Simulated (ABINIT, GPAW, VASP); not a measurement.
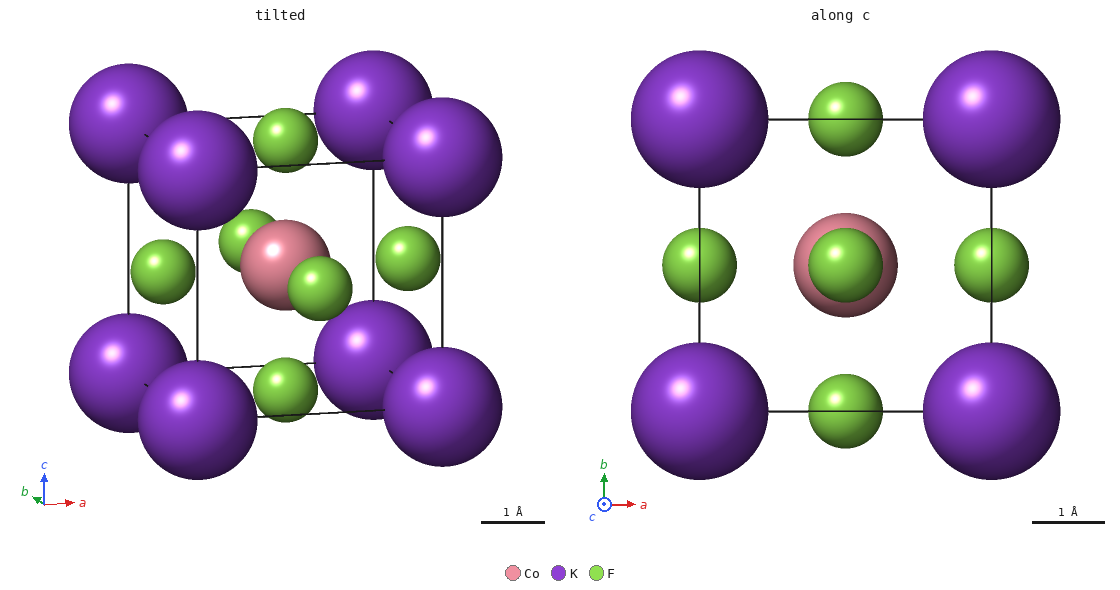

KCoF₃, cubic perovskite, space group Pm-3m (No. 221), a = 4.071 Å, b = 4.071 Å, c = 4.071 Å, α = 90.00°, β = 90.00°, γ = 90.00°. The figure gives a spheres-only picture of the atoms, viewed slightly off an axis and along the c axis. The conventional unit cell is drawn as a box. The cell is a structure as deposited in the Crystallography Open Database.

One fixed geometry in three programs or potential sets. Alike in all runs: functional PBE; k mesh 7 × 7 × 7 on the run's cell of 5 atoms; occupations fermi-dirac, width 0.05 eV; collinear spin, ferromagnetic start; no spin-orbit coupling. All runs are metallic.

| program | pressure (GPa) | net moment (μB per cell of 5) |
| --- | --- | --- |
| ABINIT (JTH PAW PBE v2.0) | 1.8 | 3.00 |
| VASP (PBE potentials, release 64 Co, K_sv, F) | 2.0 | 3.00 |
| GPAW (PAW data 1.2.1) | ? | ? |

Estimate the row of GPAW (PAW data 1.2.1).

Answer. A pressure of 1.1 GPa and a moment of 3.00 μB. The other rows span 1.8 to 2.0 GPa and 3.00 to 3.00 μB.

Is this cell larger or smaller than the equilibrium cell of this functional?

Answer. Smaller: all pressures given are positive (1.1 to 2.0 GPa), so its volume would grow, if only a little in a stiff crystal.

Plane-wave pressures hold the error of each finite cutoff. Each run keeps the magnetic state that it reached from a ferromagnetic start.

Caveat: semilocal functionals without U can turn such compounds, often antiferromagnetic insulators, into metals; a cell with one magnetic atom can't hold antiferromagnetic order, which such compounds often take.

Wall-clock times with 5 atoms in the input: PBE single point in GPAW, 83 s on one thread of Arm Neoverse V2. The times give a sense of scale. The hosts were shared with other jobs.
